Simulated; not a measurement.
## What a change does: band-structure calculation on WN

System: WN (2 atoms in the cell).
Method of run A: DFT, PBEsol, PAW with the program's default frozen-core files, scalar-relativistic, no spin polarisation.

The structure derives from an entry of the Crystallography Open Database. Text and figures count atoms from 1; the logs count them from 0 in places.

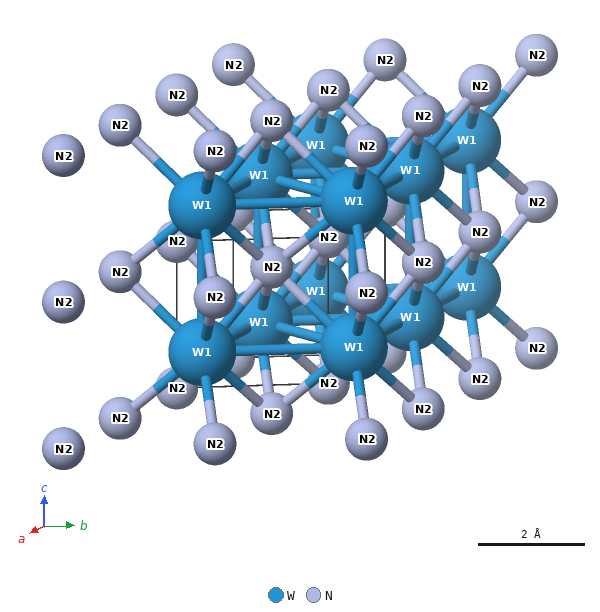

Fig. 1: The structure (ball-and-stick view of the cell of the calculation, repeated 3 × 2 × 2, seen slightly off an axis; atoms are numbered from 1 in the order of the input). Near neighbours in the crystal (not all of them lie inside the picture): W has 6 N at 2.19 Å and 8 W at 2.83 to 2.89 Å; N has 6 W at 2.19 Å.

## The input, run A
```yaml
crystal:
  lattice:
    - [2.8899985204, 0.0, 0.0]
    - [-1.4449992602, 2.5028121356, 0.0]
    - [0.0, 0.0, 2.83]
  atoms:
    - { symbol: W, position: [0.3333333333, 0.6666666667, 0.5] }
    - { symbol: "N", position: [0.0, 0.0, 0.0] }
kpoints:
  mp_grid: { grid: [16, 16, 14] }
  band_path:
    path:
      - [0.0, 0.0, 0.0]
      - [0.5, 0.0, 0.0]
      - [0.3333333333, 0.3333333333, 0.0]
      - [0.0, 0.0, 0.0]
      - [0.0, 0.0, 0.5]
      - [0.5, 0.0, 0.5]
      - [0.3333333333, 0.3333333333, 0.5]
      - [0.0, 0.0, 0.5]
      - [0.5, 0.0, 0.5]
    npoints: 5
scf:
  occupations: { method: fermi_dirac, width: 0.03 }
hamiltonian:
  xc: pbesol
  pseudopotentials: { kind: paw }
output:
  forces: true
  stress: true
  eigenvalues: true
  efg: { contact_densities: true }
```

Launched with:
```bash
dft run input.yaml --threads 1 --pin off --max-ram 2048MiB --backend cpu --events-out ev --progress --plain --runs-dir out
```

Hardware: 1 thread of an x86-64 CPU, shared host.

## Output, shortened to warnings, some set-up lines, iterations and results (run A)
```
Basis set: ecut = 420 eV, 405 PW (Γ), exchange–correlation on 40×40×40 points (8 copies of the dense FFT grid, shifted against one another)
Symmetry: 12 space group operations
k-points: 240 of 3584 (time reversal used)
Initial density: superposition of atomic densities (neutral atoms: chi_scale 0, normalization atom), corrected by the library's trained network
[...]
SCF iter   1: F=—  HF=-10635.604534 eV  |F-HF|=—  |Δ(HF+E_count)|=         —  Δρ=2.79e-2  dr2=1.55e-1  ethr=1.77e-3  ⟨swp⟩=5.9  Hψ=16874  notcnv=0
SCF iter   2: F=—  HF=-10635.586301 eV  |F-HF|=—  |Δ(HF+E_count)|=   1.82e-2  Δρ=1.80e-2  dr2=7.24e-2  ethr=8.17e-4  ⟨swp⟩=1.3  Hψ=5366  notcnv=0  defer=2
SCF iter   3: F=—  HF=-10635.569849 eV  |F-HF|=—  |Δ(HF+E_count)|=   1.65e-2  Δρ=1.67e-3  dr2=3.32e-4  ethr=3.81e-4  ⟨swp⟩=2.5  Hψ=5262  notcnv=0  defer=39
SCF iter   4: F=—  HF=-10635.569745 eV  |F-HF|=—  |Δ(HF+E_count)|=   1.04e-4  Δρ=3.80e-4  dr2=2.64e-5  ethr=1.75e-6  ⟨swp⟩=2.2  Hψ=5328  notcnv=0  defer=63
SCF iter   5: F=—  HF=-10635.569734 eV  |F-HF|=—  |Δ(HF+E_count)|=   1.12e-5  Δρ=3.41e-5  dr2=7.79e-8  ethr=1.39e-7  ⟨swp⟩=2.0  Hψ=5266  notcnv=0  defer=62
SCF iter   6: F=-10635.569734 eV  HF=-10635.569734 eV  |F-HF|=1.38e-9  |Δ(HF+E_count)|=   1.13e-8  Δρ=5.48e-6  dr2=3.48e-9  ethr=4.10e-10  ⟨swp⟩=4.8  Hψ=15890  notcnv=0
SCF 1 converged in 6 iterations: F = -10635.569734 eV  dr2 = 3.48e-9
NSCF: frozen V_eff on 41 k-points
SCF converged after 6 iterations
Free energy (F): -10635.569734 eV
Harris-Foulkes:  -10635.569734 eV  (|F-HF|=1.38e-9)
Internal energy: -10635.566433 eV  (E = F + TS)
E sigma→0 (E₀):  -10635.568083 eV
Entropy (-TS):   -0.003302 eV (-1.651 meV/atom)
Fermi energy:    22.793764 eV
--- Per-component energies (eV) ---
  E_band       = -46.699121
  E_kinetic    = 584.164330
  E_local      = -701.801914  (includes V_loc(G=0)·N_el)
  E_nonlocal   = 48.287250
  E_hartree    = 242.475926
  E_xc         = -325.600616
  E_vxc        = -315.802721  (∫ρ·V_xc dr)
  E_paw        = -8558.587533  (= ΣΔE_a)
  E_vpaw       = -146.498819  (= ΣTr[D̂ρ^β])
  E_aug_tail   = 0.000022  (compensation charges beyond the density's cutoff)
  E_ewald      = -1924.753788
  E_core_change = 0.249891  (= ΣΔE_core)
  E_smearing   = -0.003302  (= −TS)
  E_closure    = 0.000000  (closes the sum)
  Σ components = -10635.569734   (vs F -10635.569734, Δ=0.00e0)
--- Forces (eV/Å), atoms counted from 1 ---
  atom   1  W      0.00000000     0.00000000     0.00000000
  atom   2  N      0.00000000     0.00000000     0.00000000
  max |Σ_I F_I| component: 4.63e-16 eV/Å
--- Stress (GPa, compression-positive) ---
      -10.004372       0.000000      -0.000000
        0.000000     -10.004372      -0.000000
       -0.000000      -0.000000       2.989009
  P = ⅓ Tr σ = -5.6732 GPa (-56.732 kbar)
--- PAW observables at the nuclei: V_zz in 10²¹ V/m², potentials from the cell's mean, atoms counted from 1 ---
  atom   1  W  V_zz =   +13.547122   η = 0.0000   by run symmetry: allowed
            electrostatic potential = -14818.902560 V   contact ρ = 8810821.670256 e/Å³
  atom   2  N  V_zz =    +0.203254   η = 0.0000   by run symmetry: allowed
            electrostatic potential = -529.835879 V   contact ρ = 1404.072501 e/Å³
```

Run B used a changed input.

## The two runs side by side

| quantity | run A | run B |
| --- | --- | --- |
| outcome | converged | converged |
| free energy per atom (eV) | −5317.7849 | −5252.1797 |
| energy per atom, smearing taken to zero (eV) | −5317.7840 | −5252.1789 |
| pressure (GPa) | −5.67 | −12.46 |
| largest force (eV/Å) | 0.000 | 0.000 |
| SCF iterations | 6 | 6 |
| irreducible k-points | 240 | 240 |
| plane waves at Γ | 405 | 405 |
| wall time (shared host) | 7 s | 6.7 s |

Which change of the input explains these differences?

The change (lines with − go, lines with + come):
```diff
-  xc: pbesol
+  xc: lda
```

The total energies belong to different methods, so their difference says nothing on which is more stable or more accurate. The pressure goes from −5.67 to −12.46 GPa. The functional changes from PBEsol to LDA. Along LDA, PBEsol, PBE and RPBE the binding weakens and the preferred volume grows, so the same cell is under more pressure with the later ones. The number of SCF iterations is the same.

## Output, shortened to warnings, some set-up lines, iterations and results (run B)
```
Basis set: ecut = 420 eV, 405 PW (Γ)
Symmetry: 12 space group operations
k-points: 240 of 3584 (time reversal used)
Initial density: superposition of atomic densities (neutral atoms: chi_scale 0, normalization atom), corrected by the library's trained network
[...]
SCF iter   1: F=—  HF=-10504.396001 eV  |F-HF|=—  |Δ(HF+E_count)|=         —  Δρ=2.68e-2  dr2=1.53e-1  ethr=1.77e-3  ⟨swp⟩=5.9  Hψ=16970  notcnv=0
SCF iter   2: F=—  HF=-10504.377572 eV  |F-HF|=—  |Δ(HF+E_count)|=   1.84e-2  Δρ=1.79e-2  dr2=7.52e-2  ethr=8.04e-4  ⟨swp⟩=1.0  Hψ=5290  notcnv=0
SCF iter   3: F=—  HF=-10504.359630 eV  |F-HF|=—  |Δ(HF+E_count)|=   1.79e-2  Δρ=1.68e-3  dr2=3.26e-4  ethr=3.96e-4  ⟨swp⟩=2.5  Hψ=5177  notcnv=0  defer=14
SCF iter   4: F=—  HF=-10504.359493 eV  |F-HF|=—  |Δ(HF+E_count)|=   1.37e-4  Δρ=3.80e-4  dr2=2.94e-5  ethr=1.72e-6  ⟨swp⟩=2.1  Hψ=5209  notcnv=0  defer=64
SCF iter   5: F=—  HF=-10504.359480 eV  |F-HF|=—  |Δ(HF+E_count)|=   1.31e-5  Δρ=4.10e-5  dr2=1.45e-7  ethr=1.55e-7  ⟨swp⟩=2.1  Hψ=5254  notcnv=0  defer=64
SCF iter   6: F=-10504.359480 eV  HF=-10504.359480 eV  |F-HF|=8.23e-9  |Δ(HF+E_count)|=   1.87e-8  Δρ=8.74e-6  dr2=1.25e-8  ethr=5.26e-10  ⟨swp⟩=7.3  Hψ=16283  notcnv=0
SCF 1 converged in 6 iterations: F = -10504.359480 eV  dr2 = 1.25e-8
NSCF: frozen V_eff on 41 k-points
SCF converged after 6 iterations
Free energy (F): -10504.359480 eV
Harris-Foulkes:  -10504.359480 eV  (|F-HF|=8.23e-9)
Internal energy: -10504.356226 eV  (E = F + TS)
E sigma→0 (E₀):  -10504.357853 eV
Entropy (-TS):   -0.003254 eV (-1.627 meV/atom)
Fermi energy:    22.577796 eV
--- Per-component energies (eV) ---
  E_band       = -50.106455
  E_kinetic    = 584.527526
  E_local      = -707.186514  (includes V_loc(G=0)·N_el)
  E_nonlocal   = 52.658611
  E_hartree    = 243.202775
  E_xc         = -325.418150
  E_vxc        = -316.087507  (∫ρ·V_xc dr)
  E_paw        = -8427.749904  (= ΣΔE_a)
  E_vpaw       = -150.426247  (= ΣTr[D̂ρ^β])
  E_aug_tail   = 0.000021  (compensation charges beyond the density's cutoff)
  E_ewald      = -1924.753788
  E_core_change = 0.363197  (= ΣΔE_core)
  E_smearing   = -0.003254  (= −TS)
  E_closure    = 0.000000  (closes the sum)
  Σ components = -10504.359480   (vs F -10504.359480, Δ=0.00e0)
--- Forces (eV/Å), atoms counted from 1 ---
  atom   1  W      0.00000000     0.00000000     0.00000000
  atom   2  N      0.00000000     0.00000000     0.00000000
  max |Σ_I F_I| component: 5.00e-16 eV/Å
--- Stress (GPa, compression-positive) ---
      -16.253837       0.000000      -0.000000
        0.000000     -16.253837      -0.000000
       -0.000000      -0.000000      -4.884716
  P = ⅓ Tr σ = -12.4641 GPa (-124.641 kbar)
--- PAW observables at the nuclei: V_zz in 10²¹ V/m², potentials from the cell's mean, atoms counted from 1 ---
  atom   1  W  V_zz =   +13.393595   η = 0.0000   by run symmetry: allowed
            electrostatic potential = -14819.031976 V   contact ρ = 8788603.869678 e/Å³
  atom   2  N  V_zz =    +0.173930   η = 0.0000   by run symmetry: allowed
            electrostatic potential = -530.081789 V   contact ρ = 1390.456341 e/Å³
```

For both runs: Warnings: the field gradients leave out spin–orbit coupling. Spin–orbit coupling is left out, which matters for W. The cell holds an odd number of electrons but the run has no spin polarisation.
